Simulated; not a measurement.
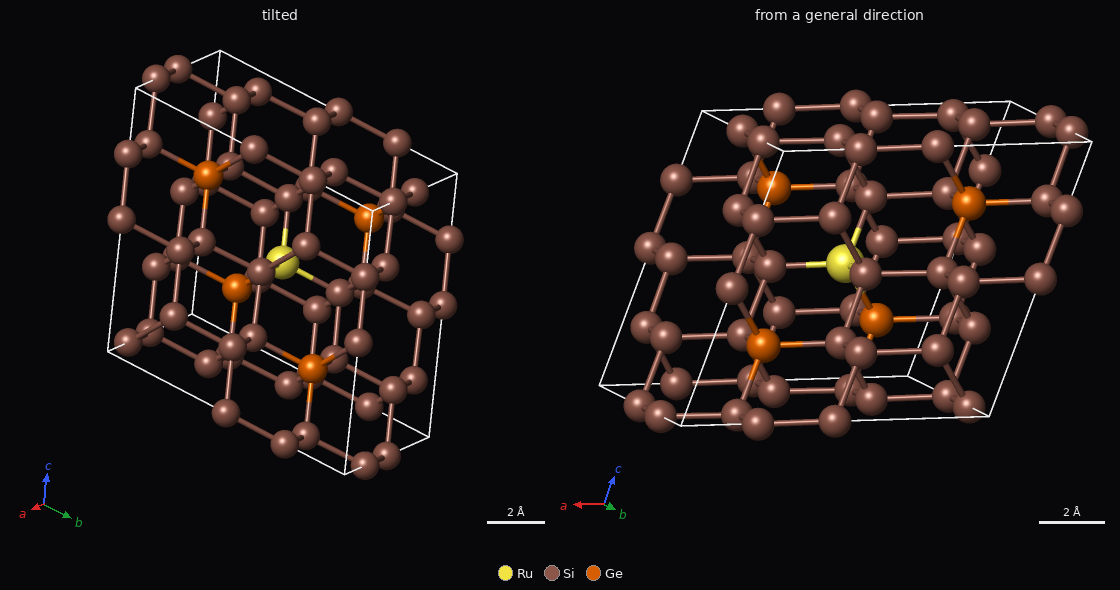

Crystal structure, ball-and-stick style, seen slightly off an axis and from a general direction. Thin lines show the supercell, with boundary atoms drawn in all their periodic places. The host is Si₇Ge, in a cell of 32 sites, and the cell is neutral.

> What kind of defect was put in?

Ruthenium on a silicon site (a substitutional impurity). It is bonded to three Si and one Ge in a tetrahedral arrangement (about 2.3 Å to Si, 2.4 Å to Ge).

Setup: DFT PBE, scalar-relativistic, plane waves, PAW; a basis cut at 420 eV, the zone sampled with 3×3×3 points, Gaussian smearing of 0.02 eV, collinear spins.

> Does the defective cell carry a moment?

No net moment in this solution.

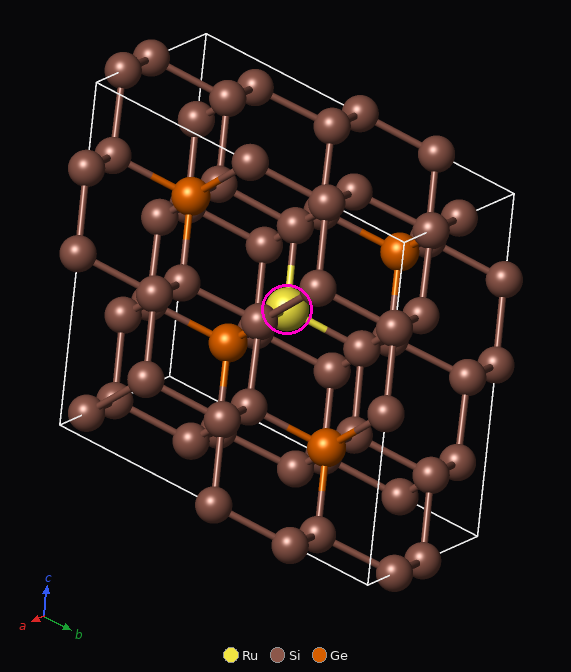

The same cell with a ring at the defect's site.

The atoms were relaxed in the host's cell with the program, DFT PBE, scalar-relativistic, plane waves, PAW.

Timing: the PBE relaxation behind this (32 atoms in its input) took 63 s on 4 threads of AMD EPYC 9R45 (Zen 5), with a peak memory of 2.3 GiB. The machine was shared, and the program was a development build.
